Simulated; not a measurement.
# Run report: Th2Fe2Si2C, single-point calculation (part 2 of 2)

The same run, continued: Th2Fe2Si2C (C2/m, 7 atoms in the cell); DFT PBE, scalar-relativistic, plane waves, PAW, spin-polarised; cutoff 420 eV, 6×6×4 k-mesh, Gaussian smearing of 0.05 eV, collinear spins. The structure derives from a Materials Project entry.

Geometry of the input (Å; fractional positions):
```
5.6259  -2.0606  0.0000
5.6259  2.0606  0.0000
-4.6802  0.0000  5.5774
C  0.0000  0.0000  0.0000
Fe 0.8061  0.8061  0.9229
Fe 0.1939  0.1939  0.0771
Si 0.8279  0.8279  0.2752
Si 0.1721  0.1721  0.7248
Th 0.4407  0.4407  0.7017
Th 0.5593  0.5593  0.2983
```

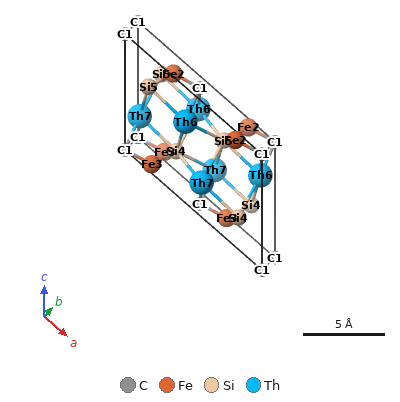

**Figure 1.** The structure as given in the input (ball-and-stick view of the cell 2 times as large as that of the calculation, set on its symmetry axes, seen slightly off an axis; atoms are numbered from 1 in the order of the input).

**The program's output, continued**
```
SCF iter   1: F=—  HF=-36953.776785 eV  |F-HF|=—  |Δ(HF+E_count)|=         —  Δρ=1.06e-1 (↑1.06e-1 ↓3.49e-2)  dr2=1.35e1  dr2_m=4.02e0  M=5.757 μB ∫|m|=6.376 μB  β_m=0.30  ethr=3.10e-3  ⟨swp⟩=6.2  Hψ=16304  notcnv=0
preconditioner: auto → Kerker (q_TF=auto, 2.451 Å⁻¹)  [metal: Δε(μ)=0.021 eV  Ē_g=8.775 eV  σ=0.050 eV  W_gap=0.23  n_scr=40 (ndim 8)  ℏωp=22.6 eV  f_vac=0.000  D(μ)=4.97/eV (n_scr^D=40)]
spin=Collinear: Kerker preconditioning applied to the charge; magnetization (m = ρ↑ − ρ↓) channel mixes plain (no charge-response kernel on spin).
SCF iter   2: F=—  HF=-36953.908646 eV  |F-HF|=—  |Δ(HF+E_count)|=   1.32e-1  Δρ=1.11e-1 (↑4.56e-2 ↓1.11e-1)  dr2=1.17e1  dr2_m=6.73e0  M=3.850 μB ∫|m|=4.585 μB  β_m=0.30  ethr=3.10e-3  ⟨swp⟩=3.5  Hψ=10065  notcnv=0  defer=224
SCF iter   3: F=—  HF=-36953.833762 eV  |F-HF|=—  |Δ(HF+E_count)|=   7.49e-2  Δρ=5.53e-2 (↑5.53e-2 ↓4.32e-2)  dr2=9.74e-1  dr2_m=2.73e0  M=3.946 μB ∫|m|=4.841 μB  β_m=0.30  ethr=3.10e-3  ⟨swp⟩=3.1  Hψ=7458  notcnv=0  defer=237
SCF iter   4: F=—  HF=-36953.922519 eV  |F-HF|=—  |Δ(HF+E_count)|=   8.88e-2  Δρ=4.08e-2 (↑3.95e-2 ↓4.08e-2)  dr2=1.92e-1  dr2_m=1.89e0  M=3.611 μB ∫|m|=4.598 μB  β_m=0.30  ethr=1.43e-3  ⟨swp⟩=3.4  Hψ=7134  notcnv=0  defer=247
SCF iter   5: F=—  HF=-36954.120569 eV  |F-HF|=—  |Δ(HF+E_count)|=   1.98e-1  Δρ=3.70e-2 (↑3.11e-2 ↓3.70e-2)  dr2=1.54e-1  dr2_m=1.37e0  M=3.331 μB ∫|m|=4.357 μB  β_m=0.30  ethr=2.83e-4  ⟨swp⟩=3.1  Hψ=6056  notcnv=0  defer=244
SCF iter   6: F=—  HF=-36954.254846 eV  |F-HF|=—  |Δ(HF+E_count)|=   1.34e-1  Δρ=2.82e-2 (↑2.82e-2 ↓2.78e-2)  dr2=6.61e-3  dr2_m=9.26e-1  M=3.138 μB ∫|m|=4.203 μB  β_m=0.30  ethr=2.26e-4  ⟨swp⟩=3.5  Hψ=6926  notcnv=0  defer=231
SCF iter   7: F=—  HF=-36954.357629 eV  |F-HF|=—  |Δ(HF+E_count)|=   1.03e-1  Δρ=2.98e-2 (↑2.38e-2 ↓2.98e-2)  dr2=9.64e-2  dr2_m=8.47e-1  M=2.828 μB ∫|m|=3.922 μB  β_m=0.30  ethr=9.72e-6  ⟨swp⟩=2.8  Hψ=7868  notcnv=0  defer=233
SCF iter   8: F=—  HF=-36954.434295 eV  |F-HF|=—  |Δ(HF+E_count)|=   7.67e-2  Δρ=2.39e-2 (↑2.39e-2 ↓2.37e-2)  dr2=7.07e-3  dr2_m=6.69e-1  M=2.618 μB ∫|m|=3.737 μB  β_m=0.30  ethr=9.72e-6  ⟨swp⟩=2.1  Hψ=6728  notcnv=0  defer=233
SCF iter   9: F=—  HF=-36954.499088 eV  |F-HF|=—  |Δ(HF+E_count)|=   6.48e-2  Δρ=2.34e-2 (↑2.03e-2 ↓2.34e-2)  dr2=2.75e-2  dr2_m=5.64e-1  M=2.420 μB ∫|m|=3.529 μB  β_m=0.30  ethr=9.72e-6  ⟨swp⟩=2.1  Hψ=6825  notcnv=0  defer=232
Mixer restart at iter 9: flushing history
spin-set hold released at iteration 9 (site moments contracting): the magnetisation degrees of freedom join the quasi-Newton model from the next iteration; the mixer history was flushed
SCF iter  10: F=—  HF=-36954.552413 eV  |F-HF|=—  |Δ(HF+E_count)|=   5.33e-2  Δρ=2.22e-2 (↑2.22e-2 ↓1.75e-2)  dr2=2.45e-2  dr2_m=4.65e-1  M=2.259 μB ∫|m|=3.362 μB  β_m=0.65  ethr=9.72e-6  ⟨swp⟩=2.2  Hψ=6671  notcnv=0  defer=230
SCF iter  11: F=—  HF=-36954.753584 eV  |F-HF|=—  |Δ(HF+E_count)|=   2.01e-1  Δρ=3.44e-2 (↑3.21e-3 ↓3.44e-2)  dr2=1.77e0  dr2_m=3.59e-1  M=1.798 μB ∫|m|=2.785 μB  β_m=0.09  ethr=9.72e-6  ⟨swp⟩=3.8  Hψ=10111  notcnv=0  defer=230  recentre
SCF iter  12: F=—  HF=-36954.607844 eV  |F-HF|=—  |Δ(HF+E_count)|=   1.46e-1  Δρ=1.80e-2 (↑1.80e-2 ↓1.73e-2)  dr2=3.54e-3  dr2_m=3.67e-1  M=2.079 μB ∫|m|=3.106 μB  β_m=0.33  ethr=9.72e-6  ⟨swp⟩=3.1  Hψ=10368  notcnv=0  defer=236
SCF iter  13: F=—  HF=-36954.787955 eV  |F-HF|=—  |Δ(HF+E_count)|=   1.80e-1  Δρ=8.36e-3 (↑8.36e-3 ↓7.40e-3)  dr2=1.24e-2  dr2_m=6.95e-2  M=1.274 μB ∫|m|=1.849 μB  β_m=0.47  ethr=5.20e-6  ⟨swp⟩=4.0  Hψ=10749  notcnv=0  defer=242
SCF iter  14: F=—  HF=-36954.816867 eV  |F-HF|=—  |Δ(HF+E_count)|=   2.89e-2  Δρ=4.56e-3 (↑3.51e-3 ↓4.56e-3)  dr2=4.75e-2  dr2_m=1.10e-2  M=0.755 μB ∫|m|=1.016 μB  β_m=0.73  ethr=5.20e-6  ⟨swp⟩=3.1  Hψ=10436  notcnv=0  defer=249
SCF iter  15: F=—  HF=-36954.822298 eV  |F-HF|=—  |Δ(HF+E_count)|=   5.43e-3  Δρ=1.66e-3 (↑1.66e-3 ↓1.63e-3)  dr2=1.21e-3  dr2_m=2.89e-3  M=0.841 μB ∫|m|=1.129 μB  β_m=0.87  ethr=5.20e-6  ⟨swp⟩=2.0  Hψ=7802  notcnv=0  defer=249
SCF iter  16: F=—  HF=-36954.826856 eV  |F-HF|=—  |Δ(HF+E_count)|=   4.56e-3  Δρ=1.20e-3 (↑1.20e-3 ↓8.65e-4)  dr2=3.49e-3  dr2_m=6.30e-4  M=0.712 μB ∫|m|=0.878 μB  β_m=0.86  ethr=1.77e-6  ⟨swp⟩=3.0  Hψ=8560  notcnv=0  defer=246
SCF iter  17: F=—  HF=-36954.827563 eV  |F-HF|=—  |Δ(HF+E_count)|=   7.07e-4  Δρ=6.81e-4 (↑6.81e-4 ↓5.08e-4)  dr2=1.24e-3  dr2_m=2.27e-4  M=0.670 μB ∫|m|=0.812 μB  β_m=0.93  ethr=1.77e-6  ⟨swp⟩=2.0  Hψ=5670  notcnv=0  defer=246
SCF iter  18: F=—  HF=-36954.827999 eV  |F-HF|=—  |Δ(HF+E_count)|=   4.36e-4  Δρ=2.72e-4 (↑2.11e-4 ↓2.72e-4)  dr2=4.72e-5  dr2_m=5.11e-5  M=0.614 μB ∫|m|=0.733 μB  β_m=0.97  ethr=1.77e-6  ⟨swp⟩=2.0  Hψ=5492  notcnv=0  defer=246
SCF iter  19: F=—  HF=-36954.828113 eV  |F-HF|=—  |Δ(HF+E_count)|=   1.14e-4  Δρ=1.31e-4 (↑1.31e-4 ↓6.21e-5)  dr2=2.18e-5  dr2_m=6.23e-6  M=0.563 μB ∫|m|=0.667 μB  β_m=0.98  ethr=6.94e-8  ⟨swp⟩=3.1  Hψ=8115  notcnv=0  defer=246
SCF iter  20: F=—  HF=-36954.828124 eV  |F-HF|=—  |Δ(HF+E_count)|=   1.10e-5  Δρ=6.06e-5 (↑3.72e-5 ↓6.06e-5)  dr2=1.04e-6  dr2_m=2.42e-6  M=0.555 μB ∫|m|=0.657 μB  β_m=0.99  ethr=3.20e-8  ⟨swp⟩=2.0  Hψ=5595  notcnv=0  defer=246
SCF iter  21: F=—  HF=-36954.828135 eV  |F-HF|=—  |Δ(HF+E_count)|=   1.11e-5  Δρ=3.60e-5 (↑3.60e-5 ↓1.86e-5)  dr2=1.12e-6  dr2_m=7.04e-7  M=0.541 μB ∫|m|=0.640 μB  β_m=1.00  ethr=1.53e-9  ⟨swp⟩=3.0  Hψ=8473  notcnv=0  defer=246
SCF iter  22: F=—  HF=-36954.828139 eV  |F-HF|=—  |Δ(HF+E_count)|=   3.81e-6  Δρ=3.69e-5 (↑2.64e-5 ↓3.69e-5)  dr2=5.14e-6  dr2_m=1.21e-7  M=0.530 μB ∫|m|=0.625 μB  β_m=0.89  ethr=1.53e-9  ⟨swp⟩=3.0  Hψ=8163  notcnv=0  defer=246  recentre
SCF iter  23: F=—  HF=-36954.828138 eV  |F-HF|=—  |Δ(HF+E_count)|=   4.95e-7  Δρ=2.24e-5 (↑2.24e-5 ↓1.25e-5)  dr2=1.16e-6  dr2_m=1.07e-7  M=0.532 μB ∫|m|=0.629 μB  β_m=0.71  ethr=1.53e-9  ⟨swp⟩=2.1  Hψ=6271  notcnv=0  defer=246
iter 24 did not close the SCF: its close was put off for a magnetic moment that had not settled (scf_convergence_deferred on its scf_iter line)
SCF iter  24: F=-36954.828139 eV  HF=-36954.828139 eV  |F-HF|=7.07e-8  |Δ(HF+E_count)|=   6.28e-7  Δρ=4.43e-6 (↑4.43e-6 ↓4.39e-6)  dr2=8.45e-8  dr2_m=3.80e-9  M=0.527 μB ∫|m|=0.621 μB  β_m=0.76  ethr=1.47e-10  ⟨swp⟩=2.0  Hψ=13232  notcnv=0
iter 25 did not close the SCF: its close was put off for a magnetic moment that had not settled (scf_convergence_deferred on its scf_iter line)
SCF iter  25: F=-36954.828139 eV  HF=-36954.828139 eV  |F-HF|=2.26e-8  |Δ(HF+E_count)|=   8.48e-9  Δρ=2.42e-6 (↑2.21e-6 ↓2.42e-6)  dr2=2.59e-8  dr2_m=8.81e-10  M=0.526 μB ∫|m|=0.621 μB  β_m=0.88  ethr=1.24e-10  ⟨swp⟩=1.0  Hψ=9537  notcnv=0
SCF iter  26: F=-36954.828139 eV  HF=-36954.828139 eV  |F-HF|=1.18e-9  |Δ(HF+E_count)|=   1.54e-9  Δρ=8.25e-7 (↑6.82e-7 ↓8.25e-7)  dr2=1.97e-9  dr2_m=2.53e-10  M=0.526 μB ∫|m|=0.621 μB  ethr=3.81e-11  ⟨swp⟩=1.0  Hψ=9133  notcnv=0
SCF 2 converged in 26 iterations: F = -36954.828139 eV  dr2 = 1.97e-9
SCF converged after 16 iterations
Magnetization: 0.5261 μB (34.2630 up, 33.7370 down)
Absolute magnetization: 0.6221 μB (∫|ρ↑−ρ↓|, with the PAW one-centre terms)
Spin contamination: 0.0066 ħ² per cell (⟨S²⟩ above its minimum at these occupations)
Per-site moments (μB) at R_I (Å): [(-0.007148220274280735, 0.7718434326850742), (0.18139338968956864, 0.7718434326850742), (0.18139338968956875, 0.7718434326850746), (-0.001990966027075734, 0.9937505851118857), (-0.001990966027075622, 0.993750585111886), (0.020542884274000528, 1.1332310412905429), (0.020542884274000705, 1.133231041290543)]
Free energy (F): -36954.828139 eV
Harris-Foulkes:  -36954.828139 eV  (|F-HF|=1.50e-9)
Internal energy: -36954.819911 eV  (E = F + TS)
E sigma→0 (E₀):  -36954.824025 eV
Entropy (-TS):   -0.008228 eV (-1.175 meV/atom)
Fermi energy:    13.602369 eV
--- Per-component energies (eV) ---
  E_band       = -539.254907
  E_kinetic    = 1316.128978
  E_local      = -7485.960777  (includes V_loc(G=0)·N_el)
  E_nonlocal   = 819.772357
  E_hartree    = 3157.211599
  E_xc         = -1171.668961
  E_vxc        = -811.375632  (∫ρ·V_xc dr)
  E_paw        = -27947.129713  (= ΣΔE_a)
  E_vpaw       = -692.240676  (= ΣTr[D̂ρ^β])
  E_aug_tail   = 0.001740  (compensation charges beyond the density's cutoff)
  E_ewald      = -5643.175133
  E_smearing   = -0.008228  (= −TS)
  E_closure    = -0.000000  (closes the sum)
  Σ components = -36954.828139   (vs F -36954.828139, Δ=0.00e0)
--- Forces (eV/Å), atoms counted from 1 ---
  atom   1  C      0.00000000     0.00000000     0.00000000
  atom   2  Fe     0.60143046     0.00000000     0.27062422
  atom   3  Fe    -0.60143046     0.00000000    -0.27062422
  atom   4  Si    -0.07892776     0.00000000    -0.33381109
  atom   5  Si     0.07892776     0.00000000     0.33381109
  atom   6  Th     0.13579670     0.00000000     0.35984115
  atom   7  Th    -0.13579670     0.00000000    -0.35984115
  max |Σ_I F_I| component: 1.11e-16 eV/Å
--- Stress (GPa, compression-positive) ---
      -13.323544       0.000000       0.200356
        0.000000     -12.149231       0.000000
        0.200356       0.000000     -10.617597
  P = ⅓ Tr σ = -12.0301 GPa (-120.301 kbar)
--- Band table (eV; the first three rows and the last of 94) ---
  k-point 0 ↑: bands = ["-73.2851", "-73.2825", "-39.5649", "-39.5516", "-39.2591", "-39.2557", "-39.2550", "-39.2432", "-25.8991", "-25.8276", "-4.3930", "-4.0182", "-3.6634", "-3.6262", "-3.6136", "-3.5160", "2.9156", "5.1582", "6.3373", "9.3403", "9.7802", "9.7810", "9.9946", "10.9144", "11.0219", "11.2416", "11.5393", "11.7184", "12.2358", "12.6042", "12.6343", "12.9358", "12.9566", "13.2651", "13.4638", "13.7540", "14.7338", "14.7661", "15.4222", "15.4418", "15.5140", "15.5295", "15.6480", "15.6803"]
  k-point 1 ↑: bands = ["-73.2851", "-73.2825", "-39.5649", "-39.5516", "-39.2591", "-39.2557", "-39.2550", "-39.2432", "-25.8887", "-25.8379", "-4.3319", "-4.0593", "-3.6887", "-3.6449", "-3.5972", "-3.5502", "3.1544", "5.1697", "6.0638", "9.1323", "9.8095", "10.0415", "10.3640", "10.9474", "10.9838", "11.2315", "11.2746", "11.5610", "12.1170", "12.6127", "12.6600", "13.0616", "13.0666", "13.4415", "13.7618", "13.9284", "14.5905", "14.6457", "14.8579", "15.3421", "15.5000", "15.5077", "15.7511", "15.7729"]
  k-point 2 ↑: bands = ["-73.2851", "-73.2825", "-39.5649", "-39.5516", "-39.2591", "-39.2557", "-39.2550", "-39.2432", "-25.8667", "-25.8599", "-4.2505", "-4.0932", "-3.7472", "-3.7167", "-3.5834", "-3.5212", "3.4168", "5.3502", "5.5887", "9.1923", "9.8309", "10.0730", "10.7785", "10.8220", "11.0691", "11.1553", "11.2268", "11.2514", "11.9586", "12.4878", "12.7474", "13.1520", "13.1730", "13.7321", "13.9462", "14.1408", "14.5013", "14.8203", "14.9644", "15.1478", "15.2967", "15.3121", "15.3819", "15.8802"]
  k-point 46 ↓: bands = ["-73.0552", "-73.0526", "-39.3531", "-39.3399", "-39.0422", "-39.0257", "-39.0116", "-39.0102", "-25.8732", "-25.8267", "-4.2122", "-3.9789", "-3.9018", "-3.6396", "-3.5753", "-3.5196", "3.3707", "5.0708", "6.7809", "8.6441", "9.7895", "9.9507", "10.0632", "10.9984", "11.1577", "11.3260", "11.5905", "11.8494", "12.3512", "12.5170", "12.7299", "12.8052", "12.9891", "13.6368", "14.0530", "14.3136", "14.6890", "14.7920", "14.9010", "14.9797", "15.1719", "15.4396", "15.6478", "16.0926"]
--- Löwdin populations: 7 sites ---
  site symbol       q [e]    m [muB]
     0      C      4.5008    -0.0088
     1     Fe     15.5406     0.2051
     2     Fe     15.5406     0.2051
     3     Si      4.2193    -0.0015
     4     Si      4.2193    -0.0015
     5     Th     11.7703     0.0633
     6     Th     11.7703     0.0633
  spilling = 0.006454 (of n_electrons = 68.000000)
```

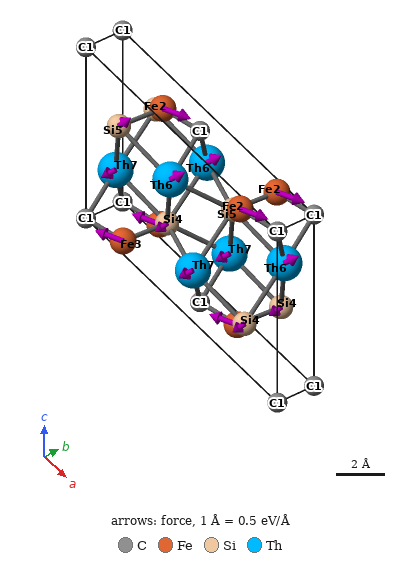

**Figure 2.** Forces on the atoms as pink arrows (ball-and-stick view of the cell 2 times as large as that of the calculation, set on its symmetry axes, seen slightly off an axis; atoms are numbered from 1 in the order of the input). The largest act on Fe2, Fe3 (0.66 eV/Å); Th6, Th7 (0.38 eV/Å); Si4, Si5 (0.34 eV/Å). The geometry is not a stationary point of this energy.

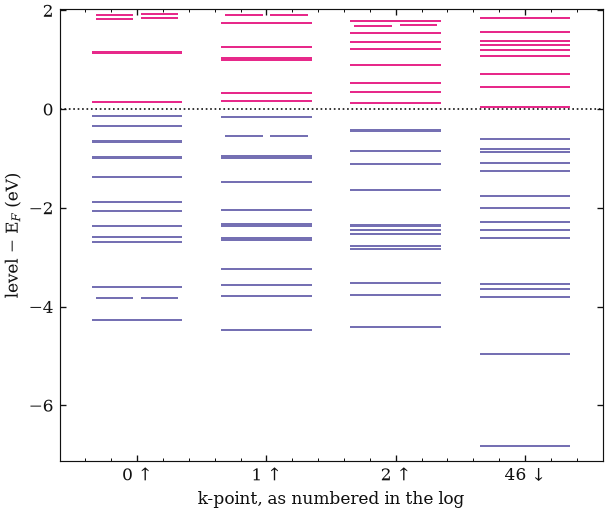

**Figure 3.** Kohn–Sham levels near the Fermi level (dotted) at the few k-points that the log prints; levels within 0.02 eV of each other stand side by side. The system is metallic on the full mesh.

Timing: the PBE single point behind this (7 atoms in its input) took 18 s (wall time) on 8 threads of Arm Neoverse V2, with a peak memory of 0.98 GiB. Command: `dft run input.yaml --threads 8 --pin off --max-ram 12288MiB --backend cpu --events-out ev --progress --plain --runs-dir out`. The host was shared, and the program was a development build.
